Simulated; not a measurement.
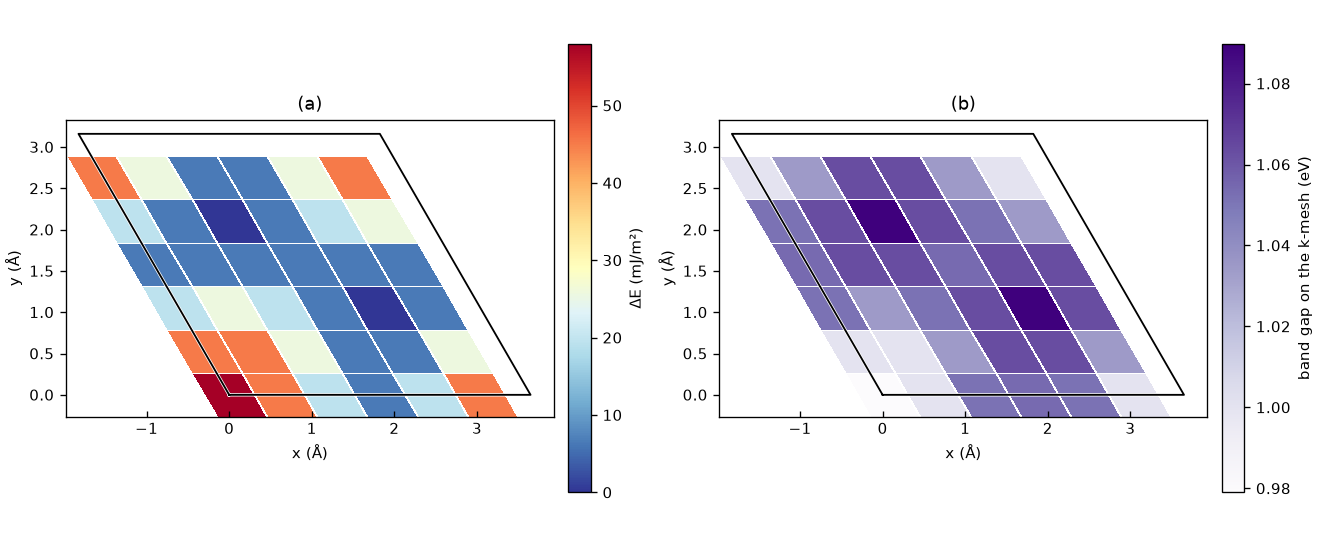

A bilayer of two ZrS₂ sheets (1T type), the upper one turned by 180 degrees about the normal (6 atoms in the cell). 
- The upper layer of a bilayer is slid over the lower one; relaxed at each slide: nothing; the origin of the map has S4 above S3; the distance between the facing planes is held at 3.29 Å.
- Places are given modulo a cell vector. The map is drawn in real space over the plane of the slide.
- Grid: 6 × 6 points; 7 points were computed and 29 follow by symmetry.
- Energies: mJ/m², counted from the lowest grid point.
- At a held distance the lowest stacking need not be the one that binds best once the distance relaxes.
- These are results of an electronic-structure code, DFT PBE+D3(BJ), scalar-relativistic, plane waves, PAW, not measurements. Settings: cutoff 420 eV, k-mesh 9×9×1, gaussian smearing 0.05 eV, no spin polarisation.

Panel (a) is the energy; panel (b) is the computed band gap on the k-mesh, in eV.

The picture shows one coloured cell a grid point, the outline of one cell of the plane.

### How does the band gap on the k-mesh vary over the map, and what is it at the lowest grid point?

It runs from 0.98 eV at (0/6, 0/6) of the cell vectors to 1.09 eV at (2/6, 4/6) of the cell vectors. At the lowest grid point, (2/6, 4/6) of the cell vectors, it is 1.09 eV.

PAW datasets: the set soft_1.

Run time: a run of the calculation behind this (6 atoms in its input) took 2 min on one thread of Intel Xeon Platinum 8488C (Sapphire Rapids). Command: `dft run input.yaml --threads 1 --pin off --max-ram 3072MiB --backend cpu --events-out ev --progress --plain --runs-dir out`. The host was shared, and the program was a development build.
